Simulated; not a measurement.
NbRu$_{3}$: several calculations on one system

**1. One mode**

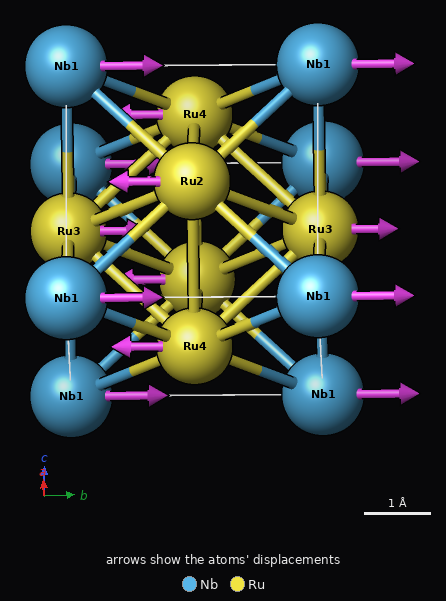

One vibrational mode of solid NbRu₃ at the zone centre. The pink arrows are the displacements of the atoms (eigenvector over the root of the mass), of arbitrary overall length and sign. Style: ball-and-stick. Shown: the cell of the calculation, from a free direction.

Method: DFT PBEsol, scalar-relativistic, plane waves, PAW.

Input
```yaml
crystal:
  lattice:
    - [3.853999127, 0.0, 0.0]
    - [0.0, 3.853999127, 0.0]
    - [0.0, 0.0, 3.853999127]
  atoms:
    - { symbol: Nb, position: [0.0, 0.0, 0.0] }
    - { symbol: Ru, position: [0.0, 0.5, 0.5] }
    - { symbol: Ru, position: [0.5, 0.0, 0.5] }
    - { symbol: Ru, position: [0.5, 0.5, 0.0] }
basis:
  ecutwfc: 420
kpoints:
  mp_grid: { grid: [12, 12, 12] }
hamiltonian:
  xc: pbesol
scf:
  occupations: { method: fermi_dirac, width: 0.15 }
output:
  eigenvalues: true
phonons:
  method: dfpt
  eigenvectors: true
```

Run as
```bash
dft run input.yaml --threads 1 --pin off --max-ram 3072MiB --backend cpu --events-out ev --progress --plain --runs-dir out
```

The frequencies depend somewhat on the k-mesh and the smearing.

> What mode is this, and where does it lie in the spectrum?

This is the T₁u mode (triply degenerate; one member of the set is drawn) at 26.1 meV, the highest optical level, infrared-active by symmetry. All motion is along b; the kinetic energy is shared as Ru 68 %, Nb 32 %. In this calculation the crystal has no gap, so free carriers would screen its infrared response.

**2. Softest mode**

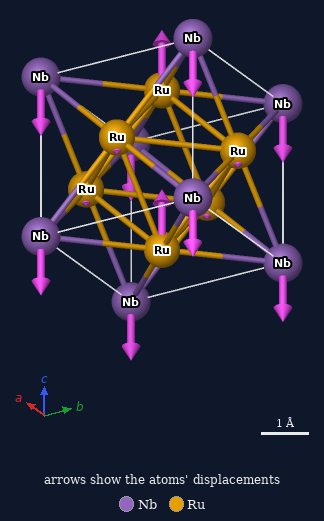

The lowest optical mode of solid NbRu₃ at 0.98 times its rest volume, space group Pm-3m (No. 221), at the zone centre. The pink arrows are the displacements of the atoms (eigenvector over the root of the mass), of arbitrary overall length and sign. A ball-and-stick model of the cell of the calculation, seen from a free direction.

The calculation used DFT PBEsol, scalar-relativistic, plane waves, PAW.

Input
```yaml
crystal:
  lattice:
    - [3.8281325817, 0.0, 0.0]
    - [0.0, 3.8281325817, 0.0]
    - [0.0, 0.0, 3.8281325817]
  atoms:
    - { symbol: Nb, position: [0.0, 0.0, 0.0] }
    - { symbol: Ru, position: [0.0, 0.5, 0.5] }
    - { symbol: Ru, position: [0.5, 0.0, 0.5] }
    - { symbol: Ru, position: [0.5, 0.5, 0.0] }
basis:
  ecutwfc: 420
kpoints:
  mp_grid: { grid: [12, 12, 12] }
hamiltonian:
  xc: pbesol
scf:
  occupations: { method: fermi_dirac, width: 0.15 }
output:
  eigenvalues: true
phonons:
  method: dfpt
  eigenvectors: true
```

Launched with:
```bash
dft run input.yaml --threads 1 --pin off --max-ram 3072MiB --backend cpu --events-out ev --progress --plain --runs-dir out
```

The frequencies depend somewhat on the k-mesh and the smearing.

> Is the structure stable against all modes at this point?

Yes: this softest mode has a real frequency, and so have all others here. That speaks for this wave vector alone: the rest of the zone isn't judged here. This is the T₁u mode (triply degenerate; one member of the set is drawn) at 154 cm⁻¹, the lowest optical level, infrared-active by symmetry. All motion is along c; the kinetic energy is shared as Ru 55 %, Nb 45 %. In this calculation the crystal has no gap, so free carriers would screen its infrared response.

**3. Softest mode**

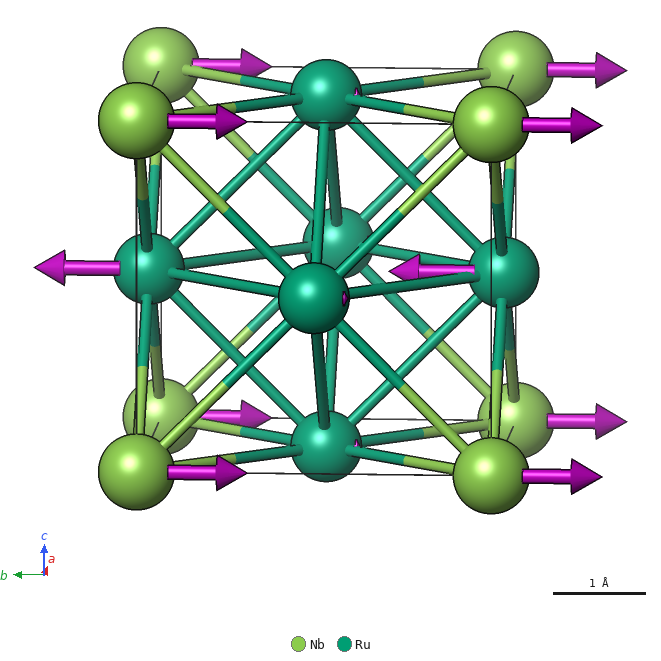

The lowest optical mode of solid NbRu3 at 1.02 times its rest volume, space group Pm-3m (No. 221), at the zone centre. Displacements are drawn as purple arrows; their common scale and sign are arbitrary. A ball-and-stick model of the cell of the calculation, seen from a free direction.

Level of theory: DFT PBEsol, scalar-relativistic, plane waves, PAW.

Input
```yaml
crystal:
  lattice:
    - [3.8795230438, 0.0, 0.0]
    - [0.0, 3.8795230438, 0.0]
    - [0.0, 0.0, 3.8795230438]
  atoms:
    - { symbol: Nb, position: [0.0, 0.0, 0.0] }
    - { symbol: Ru, position: [0.0, 0.5, 0.5] }
    - { symbol: Ru, position: [0.5, 0.0, 0.5] }
    - { symbol: Ru, position: [0.5, 0.5, 0.0] }
basis:
  ecutwfc: 420
kpoints:
  mp_grid: { grid: [12, 12, 12] }
hamiltonian:
  xc: pbesol
scf:
  occupations: { method: fermi_dirac, width: 0.15 }
output:
  eigenvalues: true
phonons:
  method: dfpt
  eigenvectors: true
```

Launched with:
```bash
dft run input.yaml --threads 1 --pin off --max-ram 3072MiB --backend cpu --events-out ev --progress --plain --runs-dir out
```

The frequencies depend somewhat on the k-mesh and the smearing.

Is this crystal at a minimum with respect to the drawn distortion?

Yes: this softest mode has a real frequency, and so have all others here. That speaks for this wave vector alone: the rest of the zone isn't judged here. This is the T₁u mode (triply degenerate; one member of the set is drawn) at 137 cm⁻¹, the lowest optical level, infrared-active by symmetry. All motion is along b; the kinetic energy is shared as Ru 56 %, Nb 44 %. In this calculation the crystal has no gap, so free carriers would screen its infrared response.

Timing: 3 timed runs behind this (PBEsol phonon) took 4 to 5.8 min of wall time each, on one thread of Arm Neoverse V1 or Arm Neoverse V2. The hosts were shared, so the times are rough. The program was a development build.
